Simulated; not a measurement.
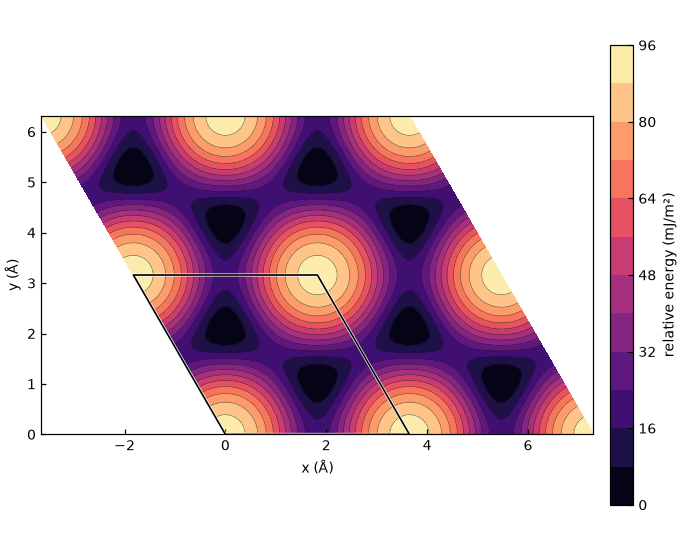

A bilayer of two ZrS₂ sheets (1T type), the upper one turned by 180 degrees about the normal (6 atoms in the cell). 
- The upper layer of a bilayer is slid over the lower one; relaxed at each slide: the heights of all atoms; the origin of the map has S4 above S3.
- Places are given modulo a cell vector. The map is drawn in real space over the plane of the slide.
- Grid: 6 × 6 points; 7 points were computed and 29 follow by symmetry.
- All energies are given in mJ/m² relative to the lowest grid point.
- Computed with DFT PBE+D3(BJ), scalar-relativistic, plane waves, PAW. Settings: cutoff 420 eV, k-mesh 9×9×1, gaussian smearing 0.05 eV, no spin polarisation.

The picture shows filled contours, the outline of one cell of the 2 × 2 shown. Between grid points the surface is interpolated.

The lowest grid point is at (2/6, 4/6) of the cell vectors; the map holds 2 wells of about this depth. No other kind of well shows on this grid. The highest grid point, (0/6, 0/6) of the cell vectors, lies 93 mJ/m² above the lowest. On the interpolated surface the easiest way out of the lowest well to a well of about the same depth near (4/6, 2/6) of the cell vectors passes a barrier of about 19 mJ/m². Facing atoms of the upper layer at the lowest point: S above S of a deeper plane, the Zr behind them above S; at the highest: S above S, the Zr behind them above Zr. The relaxed distance between the facing planes is 2.90 Å at the lowest and 3.36 Å at the highest point.

The scan is repeated rigidly (the distance between the facing planes is held at 3.24 Å); all else is set up alike. At a held distance the lowest stacking need not be the one that binds best once the distance relaxes.

> What will the new map look like?

The lowest place stays at (2/6, 4/6) of the cell vectors. The span from the lowest to the highest grid point shrinks from 93 to 68 mJ/m². The easiest pass out of the lowest well goes from about 19 to about 7.5 mJ/m² on the interpolated surfaces. In the new map: facing atoms of the upper layer at the lowest point: S above S of a deeper plane, the Zr behind them above S; at the highest: S above S, the Zr behind them above Zr.

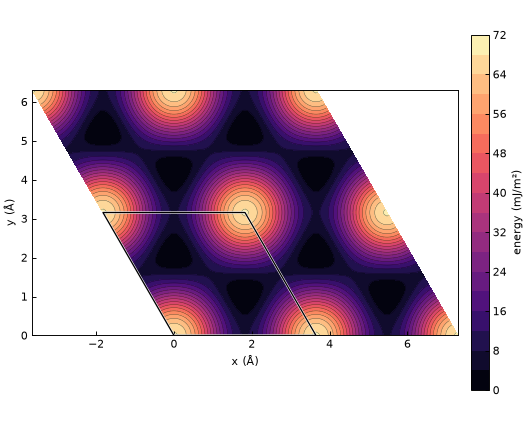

The map after the change, on a colour scale of its own. Drawn: filled contours, the outline of one cell of the 2 × 2 shown. Between grid points the surface is interpolated.

PAW datasets: the set soft_1.

Of two timed runs behind this (inputs of 6 atoms), the shorter needed 3.1 min of wall time and the longer 13 min, on one thread of Arm Neoverse V1. Launch command: `dft run input.yaml --threads 1 --pin off --max-ram 3072MiB --backend cpu --events-out ev --progress --plain --runs-dir out`. The hosts were shared, and the program was a development build.
